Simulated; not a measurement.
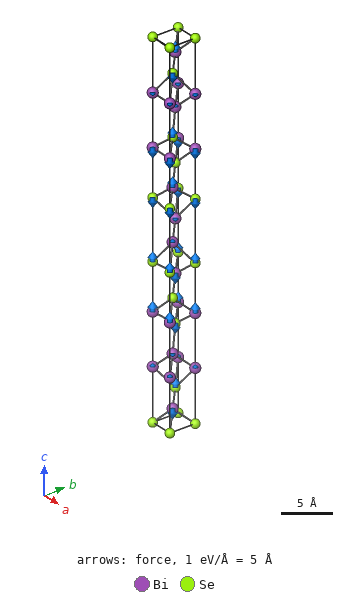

Starting geometry of a crystal of Bi4Se3 (built on the database_166 type) with the computed forces as blue arrows. The picture is a ball-and-stick view of the conventional cell (3 times the calculation's cell), seen slightly off an axis. Lengths and directions refer to the drawn axes.

Case: structure reported for this formula (R-3m, No. 166).

These are results of DFT PBE, scalar-relativistic, plane waves, PAW, not measurements.

The input:
```yaml
crystal:
  lattice:
    - [2.1350003304, 1.2326430154, 13.33333]
    - [-2.1350003304, 1.2326430154, 13.33333]
    - [0.0, -2.4652860309, 13.33333]
  atoms:
    - { symbol: Bi, position: [0.1445, 0.1445, 0.1445] }
    - { symbol: Bi, position: [0.8555, 0.8555, 0.8555] }
    - { symbol: Bi, position: [0.287, 0.287, 0.287] }
    - { symbol: Bi, position: [0.713, 0.713, 0.713] }
    - { symbol: Se, position: [0.417, 0.417, 0.417] }
    - { symbol: Se, position: [0.583, 0.583, 0.583] }
    - { symbol: Se, position: [0.0, 0.0, 0.0] }
basis:
  ecutwfc: 420
kpoints:
  mp_grid: { grid: [12, 12, 12] }
hamiltonian:
  xc: pbe
scf:
  occupations: { method: gaussian, width: 0.1 }
output:
  forces: true
  stress: true
  eigenvalues: true
relax:
  adjacent_minimum: "off"
  f_tol: 0.01
  max_steps: 80
  cell: { stress_tol: 0.05 }
```

Command:
```bash
dft run input.yaml --threads 4 --pin off --max-ram 10240MiB --backend cpu --events-out ev --progress --plain --runs-dir out
```

Question: Is this structure relaxed? If not, where do the atoms go?

Answer: It isn't relaxed: the largest force vector, on Bi atoms, is 0.23 eV/Å. The final displacements have little in common with the starting forces (cosine between the two patterns −0.05). The largest moves relative to the cell, 0.079 Å, are those of Se5 and Se6. Se6 goes along +c. Largest moves by element: Se 0.079 Å, Bi 0.053 Å. The drawn cell changes as follows: a = b 4.270 → 4.316 Å (+1.1 %), c 40.000 → 41.458 Å (+3.6 %); the volume changes by +5.9 %. Among the contacts that change: Bi1–Se5 3.464 → 3.634 Å, Bi3–Se6 2.882 → 2.920 Å, Bi3–Se7 3.084 → 3.114 Å, Bi1–Bi2 3.037 → 3.044 Å. The space group stays R-3m (No. 166). After 6 accepted moves (7 points after the start) the energy has fallen by 75.2 meV per cell of the calculation. The largest force component goes from 0.23 to 0.00034 eV/Å. Pressure: 2.20 GPa at the start and 0.00 GPa at the end. At 1 point the geometry stayed and the basis and grid were re-selected for the new cell (energy shift of 1.7 meV per cell of the calculation at most each time). The run took 6.7 min on 4 threads of Intel(R) Xeon(R) Platinum 8259CL CPU @ 2.50GHz (Skylake/Cascade Lake), with other jobs on the host, peak memory 2 GiB.
